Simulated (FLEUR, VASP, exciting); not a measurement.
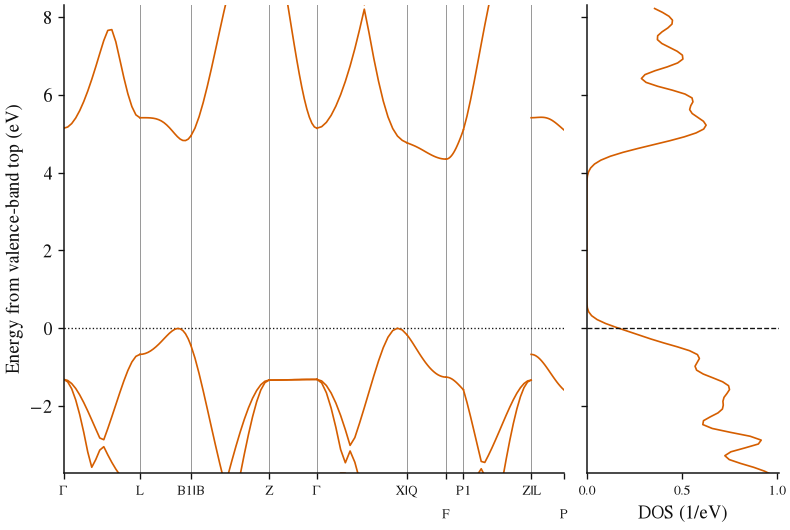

Band structure and density of states. Energies are counted from the top of the valence band. The DOS curve is built from the levels of the k mesh with Gaussians 0.55 eV wide, which also blur the band edges; ripples of that width can come from the mesh.

> Which of these calculations gave it?
A. bcc Ta, space group Im-3m (No. 229), 1 atom in the primitive cell (cubic a = 3.303 Å); LDA+SOC
B. P, space group Cmce, 4 atoms in the primitive cell (a = 5.71 Å, b = 5.71 Å, c = 4.54 Å, α = 90.00°, β = 90.00°, γ = 146.44°); PBE
C. BN, space group R3m (No. 160), 2 atoms in the primitive cell (a = 2.502 Å, c = 10.119 Å (hexagonal axes)); revTPSS

C. The bands leave a gap. The gap along this path is 4.35 eV and indirect, from the valence-band top between Γ and X to the conduction-band bottom at F; the smallest direct gap is 4.88 eV, between Γ and X. The direct gaps are 6.69 eV at P1, 6.46 eV at Γ and 6.69 eV at P. A rhombohedral lattice: the path Γ–L–B1|B–Z–Γ–X|Q–F–P1–Z|L–P runs through the special points of its Brillouin zone.

Level of theory: revTPSS, VASP PAW PBE potentials, release 64 (N, B), no spin polarisation, no spin-orbit coupling, 12×12×12 k mesh, 520 eV cutoff; code VASP 6.6.1.

The PAW data sets were made with another functional. LDA, GGA and most meta-GGA functionals understate gaps. The usual form of BN is layered hexagonal. In reduced coordinates of the cell that was run, L is (0.5, 0, 0), B1 is (0.5, 0.197, −0.197), B is (0.803, 0.5, 0.197), Z is (0.5, 0.5, 0.5), X is (0.349, 0, −0.349), Q is (0.651, 0.349, 0), F is (0.5, 0.5, 0), P1 is (0.651, 0.651, 0.197) and P is (0.803, 0.349, 0.349).

Wall-clock times: PBE band structure in FLEUR (4 atoms), 82 s on one thread of Arm Neoverse V2. The hosts were shared with other jobs.
